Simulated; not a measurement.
Sc3CoC4, space group Immm (No. 71), a = 3.393 Å, b = 4.369 Å, c = 11.985 Å, α = 90.00°, β = 90.00°, γ = 90.00°

```
site  Wyckoff       x       y       z
  Co       2b  0.5000  0.0000  0.0000
 Sc1       2d  0.0000  0.5000  0.0000
 Sc2       4i  0.0000  0.0000  0.8120
   C       8l  0.0000  0.8336  0.6248
```

The structure is the input geometry of an electronic-structure calculation and need not be at equilibrium.

Question: Describe the coordination of Co.

Answer: CoC4: an essentially ideal square plane (coordination number 4, S = 0.02; next best see-saw, S = 19.1). Bonds: 4 × Co–C 2.09 Å. The next neighbour, not counted, lies at 2.77 Å.

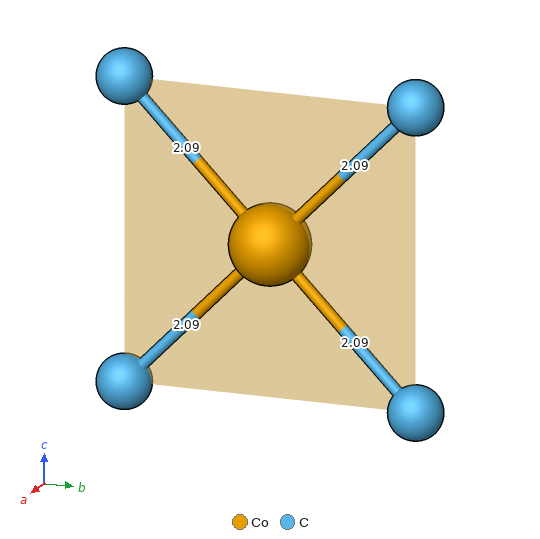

The polyhedron about Co. Continuous shape measures are computed against ideal polyhedra (0 is ideal; above about 3 the distortion is strong).

Run time: the calculation behind this (8 atoms in its input) took 26 s of wall time on 2 threads (processor not recorded). The program was a development build.
